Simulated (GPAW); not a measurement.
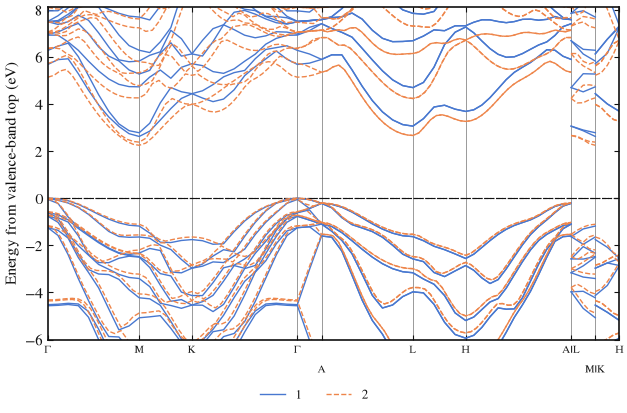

Band structures of SiC, space group P6_3mc, 8 atoms in the cell (a = 3.076 Å, c = 10.071 Å (hexagonal axes)), by two methods on the same cell. Each is counted from its own valence-band top.

Which curve is which? The methods: PBE, rSCAN.

1 is rSCAN; 2 is PBE. rSCAN gives a gap of 2.62 eV along the path and PBE gives a gap of 2.25 eV along the path.

Settings. rSCAN: GPAW PAW data sets (gpaw-data 1.2.1), no spin polarisation, no spin-orbit coupling, 6×6×2 k mesh, 800 eV cutoff, Fermi-Dirac smearing of 0.05 eV (GPAW 26.7.0). PBE: SG15 ONCV 1.2, no spin polarisation, no spin-orbit coupling, 6×6×2 k mesh, 1100 eV cutoff, Fermi-Dirac smearing of 0.05 eV (GPAW).

The cell is at 4 GPa in PBE and 0 GPa in rSCAN. The k mesh is coarse. LDA, GGA and most meta-GGA functionals understate gaps. The cell is a database's computed one. rSCAN: the PAW data sets were made with another functional.

Wall time of the runs with 8 atoms in the input: PBE band structure, 3.5 min on one thread of Intel Xeon 6975P-C (Granite Rapids); rSCAN band structure, 6.9 min on one thread of Arm Neoverse V2. Each time covers all that its run computed. The hosts were shared, so the times are rough.
